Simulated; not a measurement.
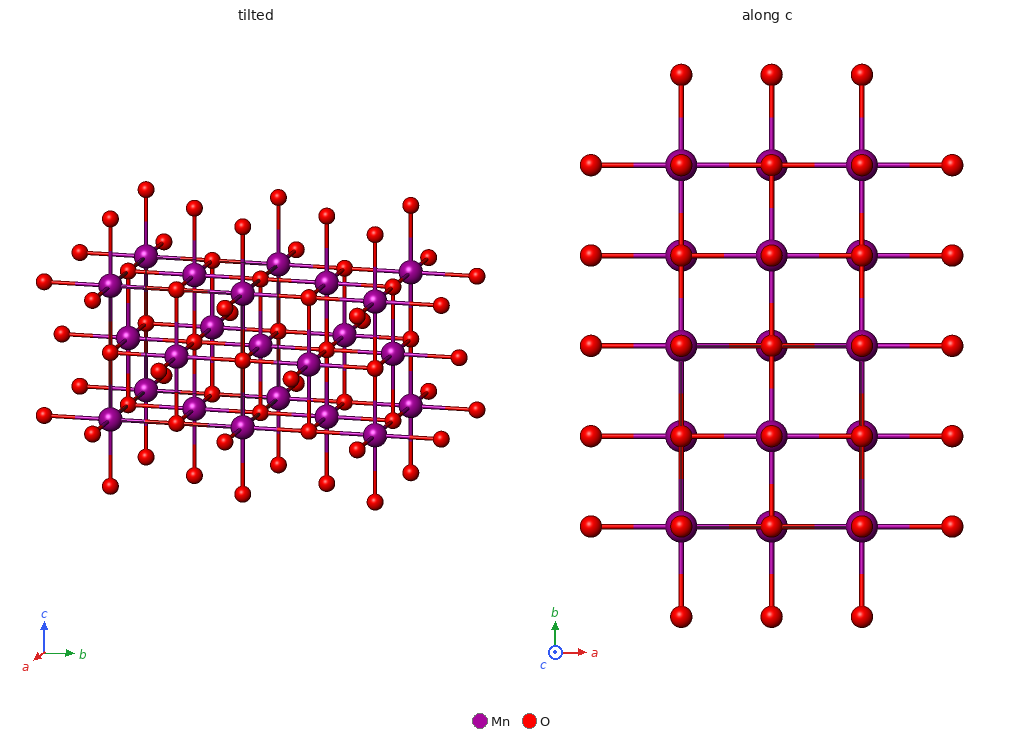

A ball-and-stick rendering, viewed slightly off an axis and along the c axis. A block of 1×2×1 cells is shown, with one conventional unit cell in solid outline. Some atoms of the next cells are drawn as well. Cell: a = 4.305 Å, b = 4.305 Å, c = 4.305 Å, α = 90.00°, β = 90.00°, γ = 90.00°.

Describe the arrangement of the atoms.

- It has the composition MnO.
- The lattice is face-centred cubic and the space group Fm-3m (No. 225).
- The structure is of the kind named rock salt (NaCl type).
- With Z = 4, the cell contains 4 Mn, 4 O.
- Mn is coordinated by six O in an octahedral arrangement at about 2.2 Å. O is coordinated by six Mn in an octahedral arrangement at about 2.2 Å. Some metal-metal contacts may not be counted.
- The bonds build a three-dimensional framework.

Starting structure: a structure based on an entry of the Crystallography Open Database. The cell was then strained or its atoms displaced on purpose. The program was used for an electronic-structure calculation on it.

At this level of theory the cell isn't at rest (compressed, at 12 GPa), so its distances can differ from those at equilibrium, the more so the softer the solid.

Timing: a run of the PBE single point behind this (2 atoms in its input) took 8.4 s on one thread of Arm Neoverse V2. Command: `dft run input.yaml --threads 1 --pin off --max-ram 2560MiB --backend cpu --events-out ev --progress --plain --runs-dir out`. The host was shared, and the program was a development build.
